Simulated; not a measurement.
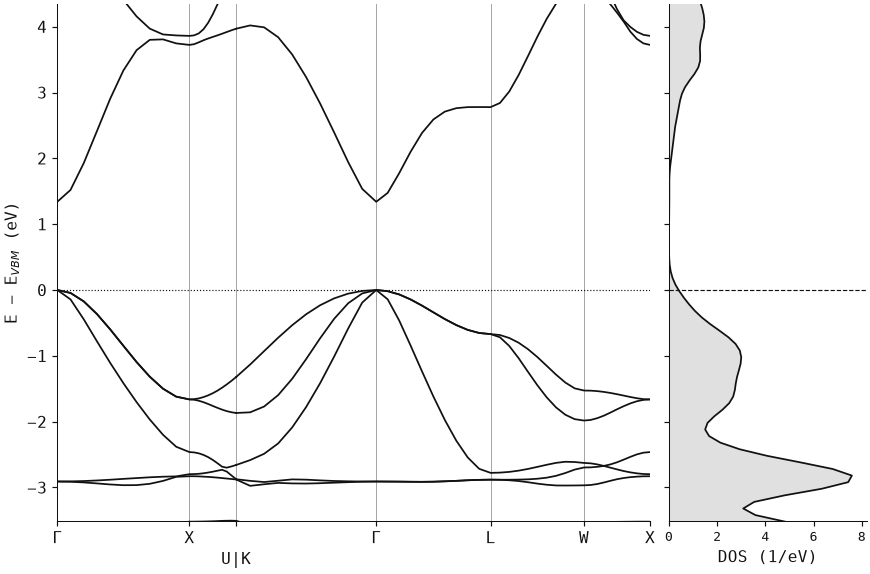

Band structure and density of states. Energies are counted from the top of the valence band. The DOS curve is built from the levels of the k mesh with Gaussians 0.55 eV wide, which also blur the band edges; ripples of that width can come from the mesh.

### Which of these calculations gave it?
A. fcc Zn, space group Fm-3m, 1 atom in the primitive cell (cubic a = 3.930 Å); PBE
B. MgZnO$_{2}$, space group P3m1 (No. 156), 4 atoms in the cell (a = 3.306 Å, c = 5.209 Å (hexagonal axes)); r2SCAN
C. zincblende AgI, space group F-43m (No. 216), 2 atoms in the primitive cell, relaxed with r2SCAN (cubic a = 6.577 Å); PBE
D. NiAs-type ZrC, space group P6_3/mmc, 4 atoms in the cell (a = 3.391 Å, c = 5.290 Å (hexagonal axes)); PBEsol+U

C. The material is gapped. The gap along this path is 1.34 eV and direct: both edges lie at Γ. Three bands meet at the valence-band top at Γ: it is triply degenerate (spin aside). The direct gaps are 1.34 eV at Γ, 5.38 eV at X and 3.45 eV at L. A face-centred cubic lattice: the path Γ–X–U|K–Γ–L–W–X runs through the special points of its Brillouin zone.

Level of theory: PBE, built-in PAW set, no spin polarisation, no spin-orbit coupling, 6×6×6 k mesh, 420 eV cutoff, Fermi-Dirac smearing of 0.02 eV.

Spin-orbit coupling is left out, which matters for I. LDA, GGA and most meta-GGA functionals understate gaps.

Cost: 4 timed runs behind this took 0.9 to 52 s of wall time each, on 2 threads of various Arm Neoverse and Intel Xeon processors. For example: PBE band structure (2 runs), 0.9 to 4 s each; r2SCAN band structure (4 atoms), 52 s. The times give a sense of scale, and aren't a controlled comparison. The hosts were shared, and the program was a development build.
